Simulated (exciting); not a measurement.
System: bcc Ni, space group Im-3m (No. 229), 1 atom in the primitive cell.

```
Ni
1.0
    -1.38372    1.38372    1.38372
     1.38372   -1.38372    1.38372
     1.38372    1.38372   -1.38372
Ni
1
Cartesian
  0.0000 0.0000 0.0000
```

Level of theory: PW91, all-electron LAPW+lo, shipped species files, valence relativity iora*, collinear spin, ferromagnetic start, no spin-orbit coupling, 13×13×13 k mesh, Fermi-Dirac smearing of 0.14 eV; code exciting sodium.

What does the calculation give for the electronic structure? The path is Γ–H–N–Γ–P–H|P–N.

A metal: bands cross the Fermi level along this path. Bands cross the Fermi level on every line of the path. At H the nearest levels lie 0.19 eV below and 0.39 eV above the Fermi level.

The run ends ferromagnetic, with 0.46 μB a cell. This isn't the form of Ni at room conditions, which is fcc.

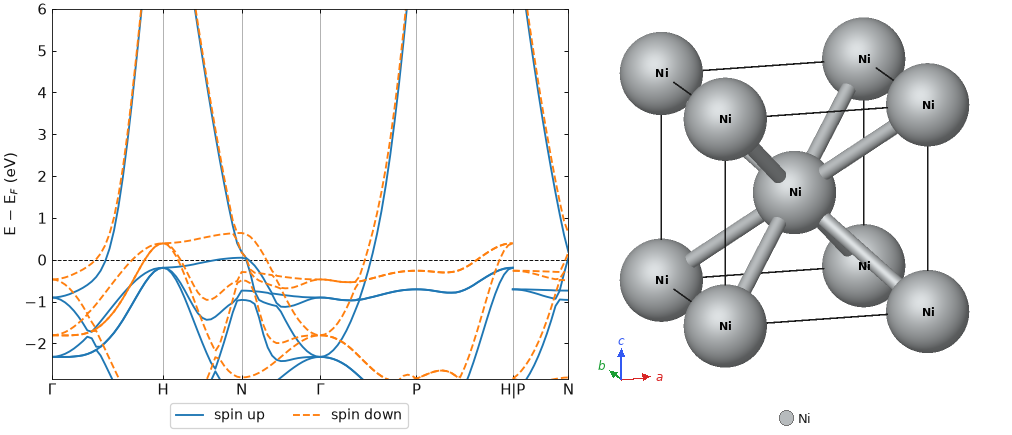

Band structure, beside the structure. Energies are counted from the Fermi level.

The PW91 band structure behind this took 1.7 min of wall time on one thread of AMD EPYC 7R43 (Zen 3). The command was `OMP_NUM_THREADS=1 exciting_smp`. The host was shared, so the time is rough.
